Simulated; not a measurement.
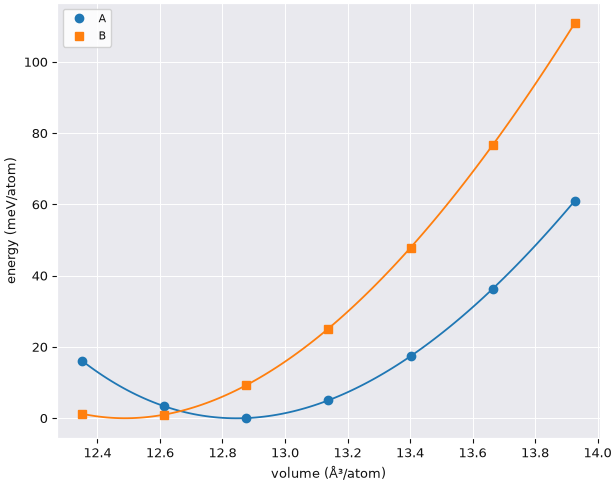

The figure compares two calculations of the energy against volume, each curve from its own zero. The first is for NiPt, space group P4/mmm (No. 123).

The cell holds 2 atoms.

Method: plane-wave DFT, collinear spins; energies at scaled volumes of the given cell, shape and fractions fixed, counted from the fit's minimum, third-order Birch-Murnaghan fit. Level: PBEsol, collinear spin.

- k mesh: 10×10×8
- occupations: Fermi–Dirac
- smearing width: 0.05 eV
- potentials: built-in PAW
- wave cutoff: 420 eV
- density cutoff: 1680 eV

In the second, the level changes from PBEsol to LDA.

### Which of A and B is the second calculation, and what did the change do?

B. The equilibrium volume falls from 12.85 to 12.49 Å³/atom (−2.8 %) and the bulk modulus rises from 252 to 260 GPa (+3.2 %).

For both, limits of the calculation: spin-orbit coupling left out, heavy elements; the atomic fractions, and in a volume scan the shape, are frozen while scaling, which makes layered, chain and framework solids too stiff.

V0 and the bulk modulus come from third-order Birch–Murnaghan fits.

Wall time of the runs with 2 atoms in the input: PBEsol single point (7 runs), 11 to 16 s each; LDA single point (7 runs), 12 to 16 s each; PBEsol equation of state, 92 s; LDA equation of state, 98 s. They ran on one thread of Intel Xeon at 2.3 GHz. This isn't a like-for-like benchmark. The hosts were shared with other jobs. The program was a development build.
